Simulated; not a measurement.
Read the following structure.

```cif
data_structure
_symmetry_space_group_name_H-M 'P 1'
_symmetry_Int_Tables_number 1
_cell_length_a 3.9037
_cell_length_b 3.9037
_cell_length_c 3.8166
_cell_angle_alpha 90.000
_cell_angle_beta 90.000
_cell_angle_gamma 90.000
_cell_volume 58.16
loop_
_atom_site_label
_atom_site_type_symbol
_atom_site_fract_x
_atom_site_fract_y
_atom_site_fract_z
_atom_site_occupancy
O1 O 0.00000 0.50000 0.00000 1
W1 W 0.00000 0.00000 0.00000 1
O2 O 0.50000 0.00000 0.00000 1
O3 O 0.00000 0.00000 0.50000 1
```

Give a crystallographic description of this input.

Answer. The material is WO$_{3}$. Strictly the space group is P4/mmm (No. 123, within 0.01 Å). It is a distorted form of a primitive cubic structure, space group Pm-3m (No. 221) within 0.25 Å: ReO₃ type. Counting shared atoms by their share gives 1 W, 3 O, or 4 atoms. The polyhedra are WO6 octahedra; they share corners. O bonds to two W in a linear arrangement at 1.91 to 1.95 Å. The W atoms are each bonded to six O in an octahedral arrangement at 1.91 to 1.95 Å. The bonds build a three-dimensional framework.

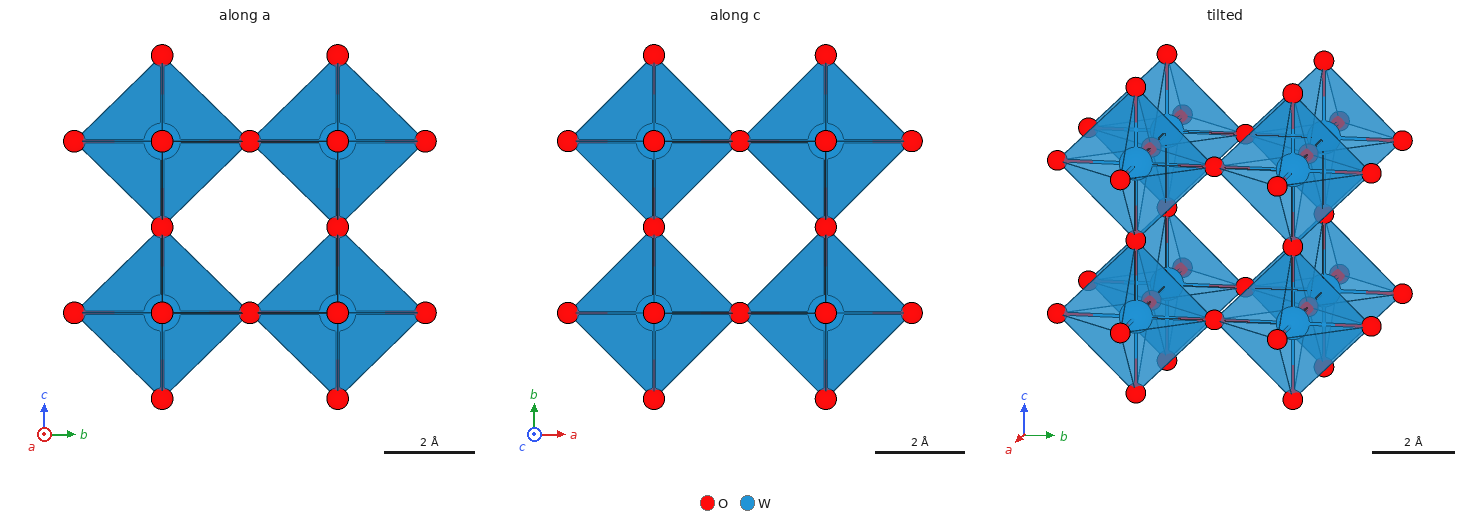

The image is a polyhedral drawing of a crystal, viewed along the a axis, along the c axis and slightly off an axis. The wireframe shows the unit cell. A few atoms beyond the faces are included.

Starting structure: a structure listed in the Materials Project. It was relaxed with DFT PBE+U, scalar-relativistic, plane waves, PAW under a constraint or pressure on the cell, so some stress remains.

At this level of theory the cell isn't at rest (stretched, at -8 GPa), so its distances can differ from those at equilibrium, the more so the softer the solid.

The PBE+U cell relaxation behind this (4 atoms in its input) took 31 s of wall time on one thread of Intel Xeon Platinum 8488C (Sapphire Rapids), with a peak memory of 0.48 GiB. The command was `dft run input.yaml --threads 1 --pin off --max-ram 2560MiB --backend cpu --events-out ev --progress --plain --runs-dir out`. The host was shared, so the time is rough. The program was a development build.
